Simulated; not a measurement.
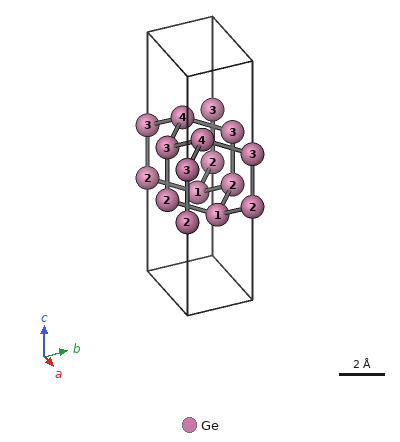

Fig. 1: The starting structure (ball-and-stick view of the 2 × 1 repeat of the cell, with the vacuum cut short, seen slightly off an axis; atoms are numbered from 1 in the order of the input). An atom can appear more than once, as a periodic image. Near neighbours in the periodic cell (some may lie outside the picture): Ge has 3 Ge at 2.43 Å; Ge has 4 Ge at 2.43 Å.

Run report: Ge, geometry relaxation (part 1 of 2)

Ge (slab, 4 atoms in the cell), computed with DFT LDA, scalar-relativistic, plane waves, PAW, PAW set soft_1, no spin polarisation.

The structure derives from an entry of the Crystallography Open Database. The input holds or restrains some coordinates. Figures and captions count atoms from 1; the log counts them from 0 in places.

### What the program printed
```
Warning: [file] the record states the generating functional pbe (its physics header spells it `PBE`), which answers neither for hamiltonian.xc's functional nor for the lda family's — results may be inconsistent (PPs are generated against a specific XC)
Engine: dft, aarch64-unknown-linux-gnu
Pseudopotentials: kind: paw
Pseudopotential: Ge, paw, valence charge 14, recommended cutoff 420 eV (normal), [file]
Functional definition: SPW92
  exchange = slater_x
  correlation = pw_c
Crystal: 4 atoms, lattice volume = 247.080 Å³
Basis set: ecut = 420 eV, 4849 PW (Γ)
Bands: 34, of which v1, the nominal top of the filled ones, is band 28 counted from 1 (27 counted from 0)
Symmetry: 6 space group operations
k-points: 12 of 81 (time reversal used)
Non-local potential: Ge, projectors of the file, l = 0: 2, l = 1: 2, l = 2: 3, l = 3: 1
PAW form: soft (Blöchl's): semilocal exchange-correlation on the pseudo side does not see the compensation charge
PAW frozen core: Ge, regenerated for the run's functional, and the local potential with it (the file was generated under x = pbe(κ = 0.804, μ = 0.2195149727645171), c = pbe(β = 0.06672455060314922))
PAW one-centre angular grid: Ge, 590 points (default); XC on 64 Gauss nodes
Initial density: superposition of atomic densities (neutral atoms: chi_scale 0, normalization atom)
Initial wavefunctions: pseudopotential atomic-orbital guess
Functional: x = slater, c = lda
iter 1 solved again at ethr=2.35e-3 eV; its pass at ethr=3.10e-3 eV (dr2=1.31e0 eV) is discarded
SCF iter   1: F=—  HF=-16861.425445 eV  |F-HF|=—  |Δ(HF+E_count)|=         —  Δρ=1.91e-2  dr2=1.33e0  ethr=2.35e-3  p=-0.000 e·Å  D=-3.09e-14 V/Å  ΔV_dip=0.00 eV  dr2_dipole=1.24e-11  V_vac-E_F(+/−)=6.24/6.24 eV  ⟨swp⟩=1.0  Hψ=2246  notcnv=0
efield: sawtooth ramp at fractional position 0.9800 (placed from the atoms, in the widest stretch of the axis that holds none; the zero of the levels goes with the place), width 0.0400; the density the first Hamiltonian is built on has a dipole p = -0.000 e·Å; the dipole correction subtracts the counter field D = -3.09e-14 V/Å, which shifts the + side's vacuum level by +0.00 eV against the − side's; the planar-averaged density in the ramp window peaks in size at 2.1e-6 e/Å³
preconditioner: auto → LDOS  [insulator: Δε(μ)=0.304 eV  Ē_g=22.232 eV  σ=0.100 eV  W_gap=0.74  n_scr=54 (ndim 8)  ℏωp=17.7 eV  f_vac=0.575  D(μ)=0.97/eV (n_scr^D=4)  ε∞_Penn≈1.6  β→1.0]
SCF iter   2: F=—  HF=-16861.097171 eV  |F-HF|=—  |Δ(HF+E_count)|=   3.28e-1  Δρ=6.30e-3  dr2=1.70e-1  ethr=2.35e-3  p=0.000 e·Å  D=3.12e-6 V/Å  ΔV_dip=-0.00 eV  dr2_dipole=2.46e-12  V_vac-E_F(+/−)=4.58/4.58 eV  ⟨swp⟩=4.1  Hψ=790  notcnv=0  defer=4
SCF iter   3: F=—  HF=-16861.057863 eV  |F-HF|=—  |Δ(HF+E_count)|=   3.93e-2  Δρ=1.21e-3  dr2=8.29e-3  ethr=3.03e-4  p=0.000 e·Å  D=5.64e-7 V/Å  ΔV_dip=-0.00 eV  dr2_dipole=5.39e-11  V_vac-E_F(+/−)=4.89/4.89 eV  ⟨swp⟩=3.8  Hψ=873  notcnv=0  defer=14
SCF iter   4: F=—  HF=-16861.055848 eV  |F-HF|=—  |Δ(HF+E_count)|=   2.02e-3  Δρ=3.32e-4  dr2=4.89e-4  ethr=1.48e-5  p=0.000 e·Å  D=8.78e-7 V/Å  ΔV_dip=-0.00 eV  dr2_dipole=3.12e-11  V_vac-E_F(+/−)=4.80/4.80 eV  ⟨swp⟩=2.1  Hψ=749  notcnv=0  defer=14
SCF iter   5: F=—  HF=-16861.055688 eV  |F-HF|=—  |Δ(HF+E_count)|=   1.60e-4  Δρ=9.90e-5  dr2=3.18e-5  ethr=8.73e-7  p=-0.000 e·Å  D=-9.81e-9 V/Å  ΔV_dip=0.00 eV  dr2_dipole=3.35e-12  V_vac-E_F(+/−)=4.78/4.78 eV  ⟨swp⟩=2.0  Hψ=740  notcnv=0  defer=14
SCF iter   6: F=-16861.055673 eV  HF=-16861.055673 eV  |F-HF|=5.60e-7  |Δ(HF+E_count)|=   1.49e-5  Δρ=2.53e-5  dr2=2.48e-6  ethr=4.02e-8  p=0.000 e·Å  D=4.37e-8 V/Å  ΔV_dip=-0.00 eV  dr2_dipole=7.35e-14  V_vac-E_F(+/−)=4.78/4.78 eV  ⟨swp⟩=12.1  Hψ=2128  notcnv=0
SCF 1 converged in 6 iterations: F = -16861.055673 eV  dr2 = 2.48e-6
  greatest PAW one-centre occupation: 0.998 electrons in one spin orbital (limit 2), on the Ge atom at site 0 (counted from 0), in its partial waves of l = 2
relax step   1: F+E_penalty+E_count = -16861.05567261 eV  Δ(F+E_penalty+E_count) = +0.000e0 eV  max|allowed force component| = 8.515e-1 eV/Å  Δτ_max = 0.0000 Å  (6 SCF iters, dr2 threshold 2.25e-5 eV, accepted)
Initial density: handed on by an earlier stage of this run
Initial wavefunctions: those handed on with the density
iter 1 solved again at ethr=3.57e-5 eV; its pass at ethr=3.10e-3 eV (dr2=2.00e-2 eV) is discarded
SCF iter   1: F=—  HF=-16861.098997 eV  |F-HF|=—  |Δ(HF+E_count)|=         —  Δρ=2.29e-3  dr2=1.75e-2  ethr=3.57e-5  p=0.000 e·Å  D=1.16e-7 V/Å  ΔV_dip=-0.00 eV  dr2_dipole=2.11e-3  V_vac-E_F(+/−)=4.82/4.82 eV  ⟨swp⟩=1.8  Hψ=1377  notcnv=0  defer=16
efield: sawtooth ramp at fractional position 0.9800 (handed on by an earlier solve), width 0.0400; the density the first Hamiltonian is built on has a dipole p = 0.000 e·Å; the dipole correction subtracts the counter field D = 1.16e-7 V/Å, which shifts the + side's vacuum level by -0.00 eV against the − side's; the planar-averaged density in the ramp window peaks in size at 1.8e-6 e/Å³
preconditioner: auto → LDOS  [insulator: Δε(μ)=0.220 eV  Ē_g=22.191 eV  σ=0.100 eV  W_gap=0.87  n_scr=54 (ndim 8)  ℏωp=17.7 eV  f_vac=0.587  D(μ)=0.30/eV (n_scr^D=2)  ε∞_Penn≈1.6  β→1.0]
SCF iter   2: F=—  HF=-16861.098903 eV  |F-HF|=—  |Δ(HF+E_count)|=   9.40e-5  Δρ=1.21e-3  dr2=1.79e-2  ethr=3.12e-5  p=0.008 e·Å  D=5.67e-3 V/Å  ΔV_dip=-0.10 eV  dr2_dipole=2.86e-3  V_vac-E_F(+/−)=4.80/4.91 eV  ⟨swp⟩=2.1  Hψ=784  notcnv=0  defer=16
SCF iter   3: F=—  HF=-16861.096005 eV  |F-HF|=—  |Δ(HF+E_count)|=   2.90e-3  Δρ=2.13e-4  dr2=2.36e-4  ethr=3.12e-5  p=0.003 e·Å  D=2.52e-3 V/Å  ΔV_dip=-0.05 eV  dr2_dipole=3.84e-5  V_vac-E_F(+/−)=4.80/4.85 eV  ⟨swp⟩=2.0  Hψ=462  notcnv=0  defer=15
SCF iter   4: F=-16861.095949 eV  HF=-16861.095977 eV  |F-HF|=2.87e-5  |Δ(HF+E_count)|=   2.77e-5  Δρ=4.57e-5  dr2=2.21e-5  ethr=8.09e-8  p=0.004 e·Å  D=3.14e-3 V/Å  ΔV_dip=-0.06 eV  dr2_dipole=9.39e-6  V_vac-E_F(+/−)=4.80/4.85 eV  ⟨swp⟩=10.4  Hψ=2088  notcnv=0
SCF 2 converged in 4 iterations: F = -16861.095949 eV  dr2 = 2.21e-5
relax step   2: F+E_penalty+E_count = -16861.09594852 eV  Δ(F+E_penalty+E_count) = -4.028e-2 eV  max|allowed force component| = 3.103e-1 eV/Å  Δτ_max = 0.0786 Å  (4 SCF iters, dr2 threshold 4.53e-5 eV, accepted)
SCF iter   1: F=—  HF=-16861.105263 eV  |F-HF|=—  |Δ(HF+E_count)|=         —  Δρ=1.63e-3  dr2=7.23e-3  ethr=1.70e-4  p=0.004 e·Å  D=3.14e-3 V/Å  ΔV_dip=-0.06 eV  dr2_dipole=2.66e-4  V_vac-E_F(+/−)=4.81/4.86 eV  ⟨swp⟩=3.6  Hψ=861  notcnv=0  defer=16
efield: sawtooth ramp at fractional position 0.9800 (handed on by an earlier solve), width 0.0400; the density the first Hamiltonian is built on has a dipole p = 0.004 e·Å; the dipole correction subtracts the counter field D = 3.14e-3 V/Å, which shifts the + side's vacuum level by -0.06 eV against the − side's; the planar-averaged density in the ramp window peaks in size at 1.2e-6 e/Å³
preconditioner: auto → LDOS  [insulator: Δε(μ)=0.186 eV  Ē_g=22.186 eV  σ=0.100 eV  W_gap=0.80  n_scr=54 (ndim 8)  ℏωp=17.7 eV  f_vac=0.586  D(μ)=0.37/eV (n_scr^D=2)  ε∞_Penn≈1.6  β→1.0]
SCF iter   2: F=—  HF=-16861.105898 eV  |F-HF|=—  |Δ(HF+E_count)|=   6.35e-4  Δρ=9.27e-4  dr2=9.93e-3  ethr=1.29e-5  p=0.007 e·Å  D=5.31e-3 V/Å  ΔV_dip=-0.10 eV  dr2_dipole=4.80e-4  V_vac-E_F(+/−)=4.82/4.92 eV  ⟨swp⟩=2.0  Hψ=882  notcnv=0  defer=16
SCF iter   3: F=—  HF=-16861.104020 eV  |F-HF|=—  |Δ(HF+E_count)|=   1.88e-3  Δρ=1.64e-4  dr2=2.97e-4  ethr=1.29e-5  p=0.006 e·Å  D=4.27e-3 V/Å  ΔV_dip=-0.08 eV  dr2_dipole=4.05e-6  V_vac-E_F(+/−)=4.79/4.87 eV  ⟨swp⟩=2.1  Hψ=496  notcnv=0  defer=16
SCF iter   4: F=—  HF=-16861.103948 eV  |F-HF|=—  |Δ(HF+E_count)|=   7.18e-5  Δρ=3.55e-5  dr2=8.12e-6  ethr=5.30e-7  p=0.006 e·Å  D=4.49e-3 V/Å  ΔV_dip=-0.08 eV  dr2_dipole=1.68e-6  V_vac-E_F(+/−)=4.80/4.88 eV  ⟨swp⟩=2.0  Hψ=486  notcnv=0  defer=16
iter 5 did not close the SCF: its close was put off until two iterations running show no level that it waits for move by more than its bar (scf_convergence_deferred on its scf_iter line)
SCF iter   5: F=-16861.103940 eV  HF=-16861.103946 eV  |F-HF|=6.40e-6  |Δ(HF+E_count)|=   1.73e-6  Δρ=1.37e-5  dr2=4.45e-6  ethr=1.07e-8  p=0.006 e·Å  D=4.34e-3 V/Å  ΔV_dip=-0.08 eV  dr2_dipole=2.21e-6  V_vac-E_F(+/−)=4.80/4.88 eV  ⟨swp⟩=11.4  Hψ=1808  notcnv=0
iter 6 did not close the SCF: its close was put off until two iterations running show no level that it waits for move by more than its bar (scf_convergence_deferred on its scf_iter line)
SCF iter   6: F=-16861.103946 eV  HF=-16861.103946 eV  |F-HF|=6.54e-9  |Δ(HF+E_count)|=   3.11e-7  Δρ=4.03e-6  dr2=2.84e-8  ethr=7.95e-9  p=0.006 e·Å  D=4.43e-3 V/Å  ΔV_dip=-0.08 eV  dr2_dipole=3.07e-9  V_vac-E_F(+/−)=4.80/4.88 eV  ⟨swp⟩=3.7  Hψ=1321  notcnv=0
SCF iter   7: F=-16861.103946 eV  HF=-16861.103946 eV  |F-HF|=1.63e-9  |Δ(HF+E_count)|=   7.68e-9  Δρ=8.95e-7  dr2=1.60e-9  ethr=5.06e-11  p=0.006 e·Å  D=4.43e-3 V/Å  ΔV_dip=-0.08 eV  dr2_dipole=1.61e-10  V_vac-E_F(+/−)=4.80/4.88 eV  ⟨swp⟩=1.3  Hψ=1197  notcnv=0
SCF 3 converged in 7 iterations: F = -16861.103946 eV  dr2 = 1.60e-9
relax step   3: F+E_penalty+E_count = -16861.10394584 eV  Δ(F+E_penalty+E_count) = -7.997e-3 eV  max|allowed force component| = 3.342e-2 eV/Å  Δτ_max = 0.0552 Å  (7 SCF iters, dr2 threshold 6.02e-6 eV, accepted)
SCF iter   1: F=—  HF=-16861.104079 eV  |F-HF|=—  |Δ(HF+E_count)|=         —  Δρ=1.91e-4  dr2=1.19e-4  ethr=1.74e-6  p=0.006 e·Å  D=4.43e-3 V/Å  ΔV_dip=-0.08 eV  dr2_dipole=1.51e-5  V_vac-E_F(+/−)=4.80/4.88 eV  ⟨swp⟩=2.0  Hψ=752  notcnv=0  defer=15
efield: sawtooth ramp at fractional position 0.9800 (handed on by an earlier solve), width 0.0400; the density the first Hamiltonian is built on has a dipole p = 0.006 e·Å; the dipole correction subtracts the counter field D = 4.43e-3 V/Å, which shifts the + side's vacuum level by -0.08 eV against the − side's; the planar-averaged density in the ramp window peaks in size at 1.2e-6 e/Å³
preconditioner: auto → LDOS  [insulator: Δε(μ)=0.179 eV  Ē_g=22.187 eV  σ=0.100 eV  W_gap=0.78  n_scr=54 (ndim 8)  ℏωp=17.7 eV  f_vac=0.586  D(μ)=0.38/eV (n_scr^D=2)  ε∞_Penn≈1.6  β→1.0]
SCF iter   2: F=—  HF=-16861.104086 eV  |F-HF|=—  |Δ(HF+E_count)|=   6.83e-6  Δρ=1.12e-4  dr2=1.87e-4  ethr=2.13e-7  p=0.007 e·Å  D=4.93e-3 V/Å  ΔV_dip=-0.09 eV  dr2_dipole=3.65e-5  V_vac-E_F(+/−)=4.80/4.89 eV  ⟨swp⟩=2.2  Hψ=841  notcnv=0  defer=14
SCF iter   3: F=—  HF=-16861.104058 eV  |F-HF|=—  |Δ(HF+E_count)|=   2.80e-5  Δρ=2.16e-5  dr2=3.71e-6  ethr=2.13e-7  p=0.006 e·Å  D=4.57e-3 V/Å  ΔV_dip=-0.08 eV  dr2_dipole=1.33e-6  V_vac-E_F(+/−)=4.80/4.88 eV  ⟨swp⟩=2.0  Hψ=452  notcnv=0  defer=14
SCF iter   4: F=—  HF=-16861.104045 eV  |F-HF|=—  |Δ(HF+E_count)|=   1.24e-5  Δρ=7.31e-6  dr2=1.05e-6  ethr=6.63e-9  p=0.006 e·Å  D=4.69e-3 V/Å  ΔV_dip=-0.08 eV  dr2_dipole=4.94e-7  V_vac-E_F(+/−)=4.79/4.88 eV  ⟨swp⟩=2.0  Hψ=468  notcnv=0  defer=14
SCF iter   5: F=-16861.104045 eV  HF=-16861.104045 eV  |F-HF|=2.08e-8  |Δ(HF+E_count)|=   8.38e-8  Δρ=2.01e-6  dr2=2.54e-8  ethr=1.79e-10  p=0.006 e·Å  D=4.65e-3 V/Å  ΔV_dip=-0.08 eV  dr2_dipole=2.35e-9  V_vac-E_F(+/−)=4.80/4.88 eV  ⟨swp⟩=9.2  Hψ=1678  notcnv=0
SCF 4 converged in 5 iterations: F = -16861.104045 eV  dr2 = 2.54e-8
relax step   4: F+E_penalty+E_count = -16861.10404534 eV  Δ(F+E_penalty+E_count) = -9.950e-5 eV  max|allowed force component| = 1.586e-3 eV/Å  Δτ_max = 0.0067 Å  (5 SCF iters, accepted)
```

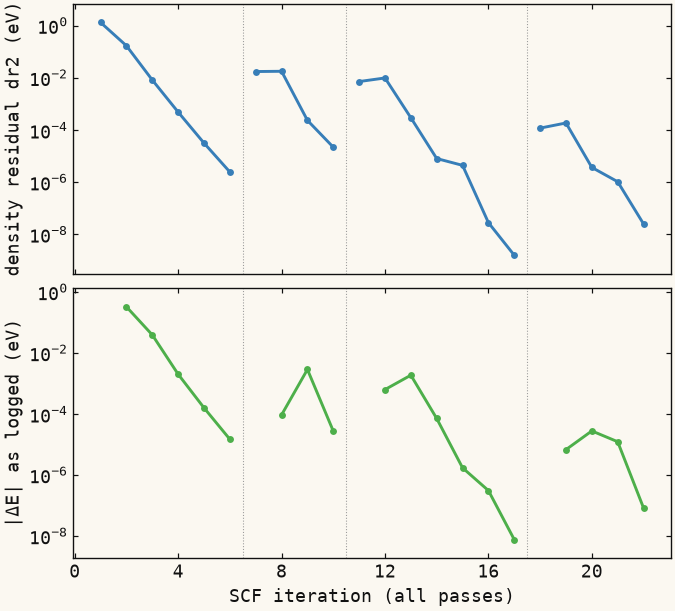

Fig. 2: Convergence of the self-consistent field: density residual dr2 and size of the energy change against the SCF iteration. The dotted lines part the SCF passes of the relaxation: geometry steps, rejected trials and re-solves on a re-selected basis. The passes take 6, 4, 7 and 5 iterations.

Cost: a run of the LDA relaxation behind this (4 atoms in its input) needed 19 s of wall time on 2 threads of Arm Neoverse V1, with a peak memory of 0.43 GiB. The command was `dft run input.yaml --threads 2 --pin off --max-ram 6144MiB --backend cpu --events-out ev --progress --plain --runs-dir out`. The host was shared with other jobs. The program was a development build.
